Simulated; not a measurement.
# SiO₂: 7 runs along one coordinate

System: SiO₂ (I2₁2₁2₁, 6 atoms in the cell).
Method: DFT r2SCAN, scalar-relativistic, plane waves, PAW, no spin polarisation.

The 7 runs differ only in the geometry, by a shift of atoms along one path in a fixed cell. The shift s is measured from run 4: O6 moves along the Cartesian direction (−1.00, 0.00, 0.00), and Si1, Si2, O3, O4 and O5 with it in fixed proportion. The structure derives from an entry of the Crystallography Open Database.

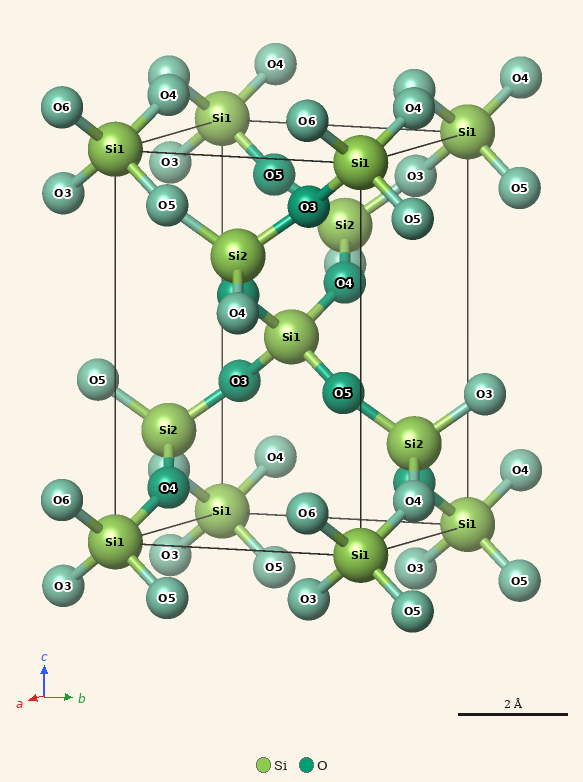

Figure 1. The structure of run 4 (ball-and-stick view of the cell 2 times as large as that of the calculation, set on its symmetry axes, seen slightly off an axis; neighbours outside the cell are drawn fainter; atoms are numbered from 1 in the order of the input). An atom can appear more than once, as a periodic image.

### Input of run 4
```yaml
crystal:
  lattice:
    - [-2.4732446449, 2.4732446449, 3.6563572106]
    - [2.4732446449, -2.4732446449, 3.6563572106]
    - [2.4732446449, 2.4732446449, -3.6563572106]
  atoms:
    - { symbol: Si, position: [0.0025045412, 0.0025045412, 0.0] }
    - { symbol: Si, position: [0.7474954588, 0.2474954588, 0.5] }
    - { symbol: O, position: [0.9630582926, 0.625, 0.8380582926] }
    - { symbol: O, position: [0.375, 0.233274651, 0.358274651] }
    - { symbol: O, position: [0.7869417074, 0.125, 0.1619417074] }
    - { symbol: O, position: [0.875, 0.016725349, 0.641725349] }
basis:
  ecutwfc: 500
kpoints:
  mp_grid: { grid: [6, 6, 6] }
hamiltonian:
  xc: r2scan
scf:
  occupations: { method: gaussian, width: 0.05 }
output:
  forces: true
  stress: true
  eigenvalues: true
```

Command:
```bash
dft run input.yaml --threads 2 --pin off --max-ram 5120MiB --backend cpu --events-out ev --progress --plain --runs-dir out
```

Run 5 differs from it as follows:
```diff
-    - { symbol: Si, position: [0.0025045412, 0.0025045412, 0.0] }
-    - { symbol: Si, position: [0.7474954588, 0.2474954588, 0.5] }
-    - { symbol: O, position: [0.9630582926, 0.625, 0.8380582926] }
-    - { symbol: O, position: [0.375, 0.233274651, 0.358274651] }
-    - { symbol: O, position: [0.7869417074, 0.125, 0.1619417074] }
-    - { symbol: O, position: [0.875, 0.016725349, 0.641725349] }
+    - { symbol: Si, position: [0.0037568118, 0.0037568118, 0.0] }
+    - { symbol: Si, position: [0.7462431882, 0.2462431882, 0.5] }
+    - { symbol: O, position: [0.958004203, 0.625, 0.833004203] }
+    - { symbol: O, position: [0.375, 0.2383287406, 0.3633287406] }
+    - { symbol: O, position: [0.791995797, 0.125, 0.166995797] }
+    - { symbol: O, position: [0.875, 0.0116712594, 0.6366712594] }
```

### Results, with one run withheld

```csv
run,shift s of O6 (Å),"free energy per atom, from the lowest run given (meV)",pressure (GPa),gap on the mesh (eV),force along the path (eV/Å)
1,−0.2500,161.95,−1.26,5.50,9.883
2,−0.1500,38.51,−0.34,6.26,4.932
3,−0.0250,0.00,−0.02,6.53,−1.231
4,0.0000,7.70,−0.09,6.47,−2.464
5,0.0250,?,?,?,?
6,0.0750,61.63,−0.52,6.11,−6.168
7,0.1250,123.35,−0.98,5.72,−8.645
```

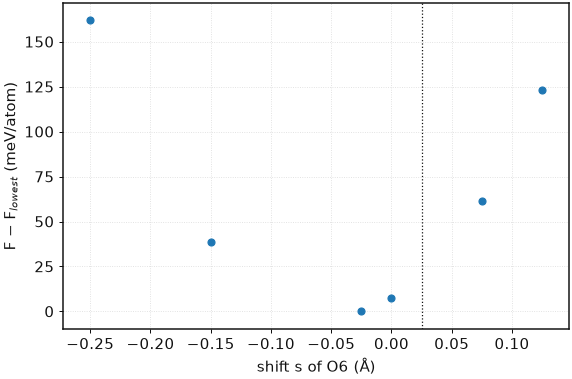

Figure 2. Free energy per atom of the runs given; the dotted line marks run 5.

Fit the runs given and predict run 5.

A cubic polynomial in the coordinate, fitted to the 6 runs given, misses them by at most 0.04 meV per atom. With x = s + 0.0375, it reads F = −1.9511 + 102.95 x + 4112.3 x² − 8.0814 x³ (meV per atom). At run 5 it gives 20.54 meV per atom, and the run itself gives 20.53. The slope of the fit gives a force −dF/ds of −3.701 eV/Å along the path (summed over the atoms that move), and the printed forces give −3.697 eV/Å. The fit has its minimum at s = −0.0500 Å. The gap on the mesh lies between 5.50 eV (run 1) and 6.53 eV (run 3); run 5 has 6.38 eV. These are gaps of this functional on this mesh, which can miss the band edges; they aren't the measured gap.

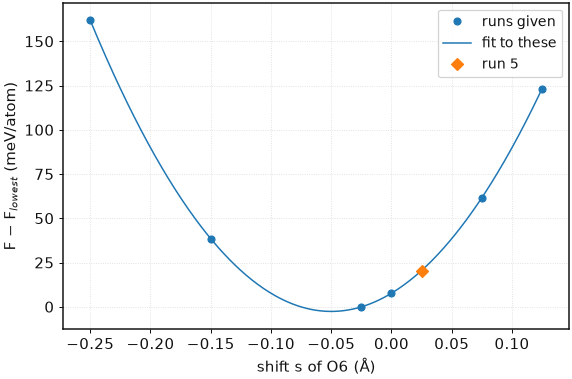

Figure 3. The fit and the withheld run.

### Output, shortened to warnings, some set-up lines, iterations and results (run 5)
```
Basis set: ecut = 500 eV, 2261 PW (Γ), exchange–correlation on 160×160×160 points (64 copies of the dense FFT grid, shifted against one another)
Symmetry: 4 space group operations
k-points: 46 of 216 (time reversal used)
Initial density: superposition of atomic densities (neutral atoms: chi_scale 0, normalization atom), corrected by the library's trained network
[...]
SCF iter   1: F=—  HF=-3559.853820 eV  |F-HF|=—  |Δ(HF+E_count)|=         —  Δρ=7.07e-3  dr2=4.46e-2  dr2_τ=5.30e-1  ethr=1.77e-3  ⟨swp⟩=6.9  Hψ=6107  notcnv=0  defer=6
SCF iter   2: F=—  HF=-3560.020239 eV  |F-HF|=—  |Δ(HF+E_count)|=   1.66e-1  Δρ=4.39e-3  dr2=6.61e-3  dr2_τ=1.48e-3  ethr=1.40e-4  ⟨swp⟩=3.0  Hψ=2504  notcnv=0  defer=73
SCF iter   3: F=—  HF=-3560.020046 eV  |F-HF|=—  |Δ(HF+E_count)|=   1.93e-4  Δρ=1.51e-3  dr2=1.05e-3  dr2_τ=1.15e-4  ethr=2.07e-5  ⟨swp⟩=2.1  Hψ=1678  notcnv=0  defer=27
SCF iter   4: F=—  HF=-3560.020032 eV  |F-HF|=—  |Δ(HF+E_count)|=   1.44e-5  Δρ=3.28e-4  dr2=7.22e-5  dr2_τ=8.76e-6  ethr=3.28e-6  ⟨swp⟩=2.9  Hψ=1875  notcnv=0  defer=27
SCF iter   5: F=—  HF=-3560.020012 eV  |F-HF|=—  |Δ(HF+E_count)|=   2.03e-5  Δρ=1.24e-4  dr2=8.79e-6  dr2_τ=1.55e-6  ethr=2.25e-7  ⟨swp⟩=2.0  Hψ=1594  notcnv=0  defer=27
SCF iter   6: F=—  HF=-3560.020010 eV  |F-HF|=—  |Δ(HF+E_count)|=   1.96e-6  Δρ=2.95e-5  dr2=5.36e-7  dr2_τ=4.47e-8  ethr=2.75e-8  ⟨swp⟩=2.0  Hψ=1533  notcnv=0  defer=27
SCF iter   7: F=-3560.020010 eV  HF=-3560.020010 eV  |F-HF|=8.60e-9  |Δ(HF+E_count)|=   2.12e-7  Δρ=5.01e-6  dr2=6.78e-9  dr2_τ=1.06e-9  ethr=3.13e-10  ⟨swp⟩=9.0  Hψ=4890  …
SCF 1 converged in 7 iterations: F = -3560.020010 eV  dr2 = 6.78e-9
SCF converged after 7 iterations
Free energy (F): -3560.020010 eV
Harris-Foulkes:  -3560.020010 eV  (|F-HF|=8.60e-9)
Internal energy: -3560.020010 eV  (E = F + TS)
E sigma→0 (E₀):  -3560.020010 eV
Fermi energy:    3.636149 eV
--- Per-component energies (eV) ---
  E_band       = -210.668131
  E_kinetic    = 809.908735
  E_local      = -2340.432307  (includes V_loc(G=0)·N_el)
  E_nonlocal   = 235.931278
  E_hartree    = 869.531845
  E_xc         = -399.987122
  E_vxc        = -529.661464  (∫ρ·V_xc dr)
  E_paw        = -1683.694233  (= ΣΔE_a)
  E_vpaw       = -158.981845  (= ΣTr[D̂ρ^β])
  E_aug_tail   = 0.004322  (compensation charges beyond the density's cutoff)
  E_vtau       = 33.501152  (kinetic-family band-sum trace: ∫τ·v_τ [+ j·A + Jᵃ·Aᵃ] dr)
  E_ewald      = -1051.001898
  E_core_change = -0.280630  (= ΣΔE_core)
  E_smearing   = -0.000000  (= −TS)
  E_closure    = 0.000000  (closes the sum)
  Σ components = -3560.020010   (vs F -3560.020010, Δ=0.00e0)
--- Forces (eV/Å), atoms counted from 1 ---
  atom   1  Si     0.00000000     0.00000000    -0.53523913
  atom   2  Si     0.00000000     0.00000000     0.53523913
  atom   3  O      0.00000000     0.78678569    -0.00000000
  atom   4  O     -0.86561521     0.00000000     0.00000000
  atom   5  O      0.00000000    -0.78678569     0.00000000
  atom   6  O      0.86561521     0.00000000     0.00000000
  max |Σ_I F_I| component: 1.12e-16 eV/Å
--- Stress (GPa, compression-positive) ---
       -1.036735       0.000000       0.000000
        0.000000       0.290389       0.000000
        0.000000       0.000000       0.169000
  P = ⅓ Tr σ = -0.1924 GPa (-1.924 kbar)
```

Cost: 7 timed runs behind this (r2SCAN single point; inputs of 6 atoms) took 8.7 to 10 s of wall time each (median 9.1 s), on 2 threads of AMD EPYC 7R43 (Zen 3). The hosts were shared, and the program was a development build.
